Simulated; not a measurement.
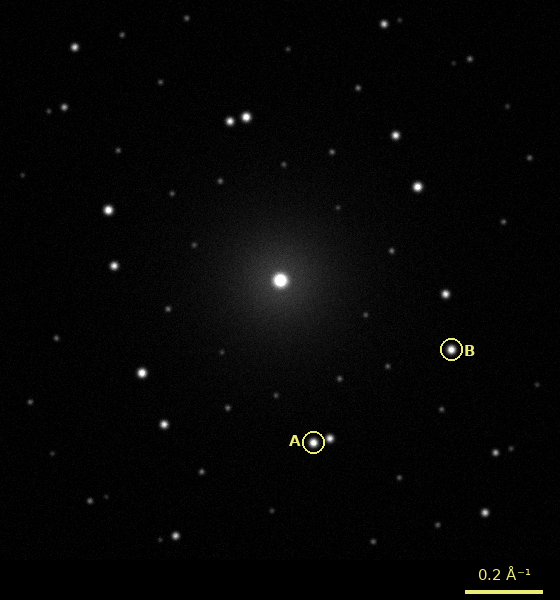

The pattern is a kinematic simulation for 200 kV electrons (no multiple scattering; isotropic B = 0.5 Å²). Two individuals of a reflection twin are superposed (a geometric construction: whether this twin forms is not tested; the second individual is smaller and so fainter). Crystal: Ti₃Pt₅, space group Ibam (No. 72), a = 5.49 Å, b = 11.06 Å, c = 8.25 Å, zone axis [100]. Structure: the end point of a relaxation with the program, DFT PBE, scalar-relativistic, plane waves, PAW.

In the first individual spot A is 0 -4 -2 and spot B is 0 0 -4.

Question: On which plane is the crystal twinned?

Answer: (01-1). The spot positions of the combined pattern are mirror-symmetric about the row through 0 2 -2 (d = 3.308 Å), which both individuals share, while a single individual has only symmetry 2mm without that mirror line. Friedel's law adds a mirror line at right angles, along which no low-index reflection lies.

Question: Which other reflections coincide?

Answer: Within the frame only the reflections of the common row coincide.

Time and hardware: the PBE cell relaxation behind this (16 atoms in its input) took 4.9 min of wall time on 4 threads of AMD EPYC 7R43 (Zen 3), with a peak memory of 2.9 GiB. The host was shared, and the program was a development build.
